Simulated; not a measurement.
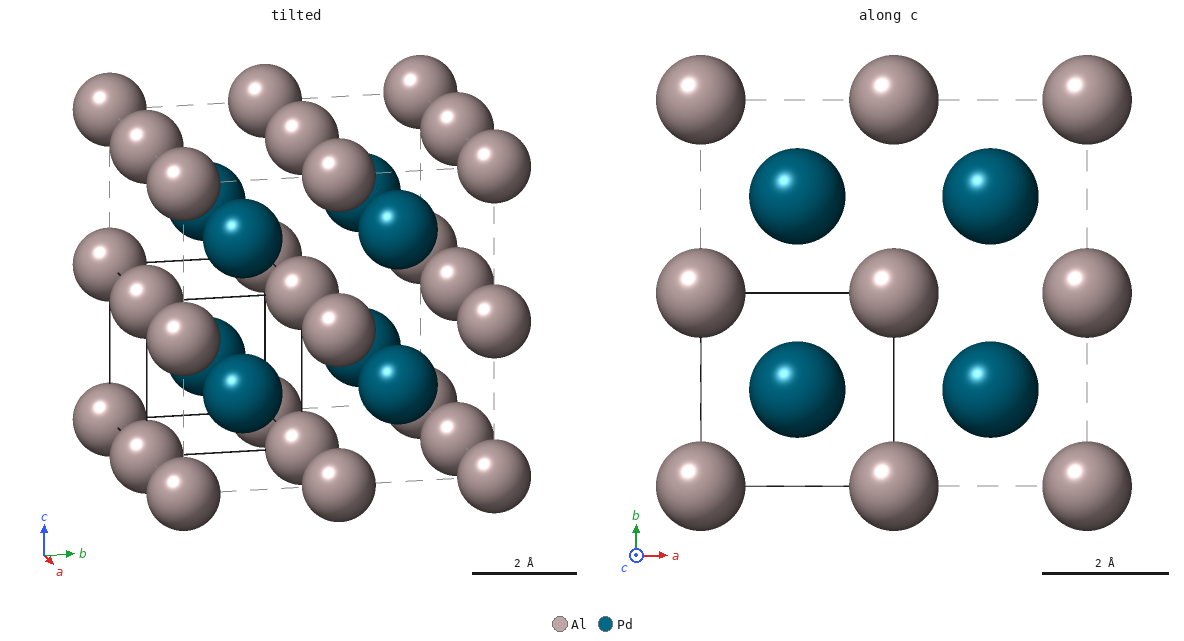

Crystal structure, spheres-only style, seen slightly off an axis and along the c axis. Solid lines give the conventional unit cell, repeated here 2×2×2 times. Cell: a = 3.076 Å, b = 3.076 Å, c = 3.076 Å, α = 90.00°, β = 90.00°, γ = 90.00°.

Describe the crystal.

- The stoichiometry is AlPd.
- The atoms follow space group Pm-3m (No. 221); the Bravais lattice is primitive cubic.
- Among the common structure types it is caesium chloride (CsCl, B2) type.
- Atoms per cell: 2 (1 Al, 1 Pd).
- Each Al atom is coordinated by eight Pd in a cubic arrangement at about 2.7 Å. Pd is linked to eight Al in a cubic arrangement at about 2.7 Å.

The initial geometry was a structure listed in the Materials Project, with elements exchanged, so it need not be a known form of the compound. The structure drawn was relaxed with DFT PBE, scalar-relativistic, plane waves, PAW.

Cost: the PBE cell relaxation behind this (2 atoms in its input) needed 7.5 s of wall time on one thread (processor not recorded). The program was a development build.
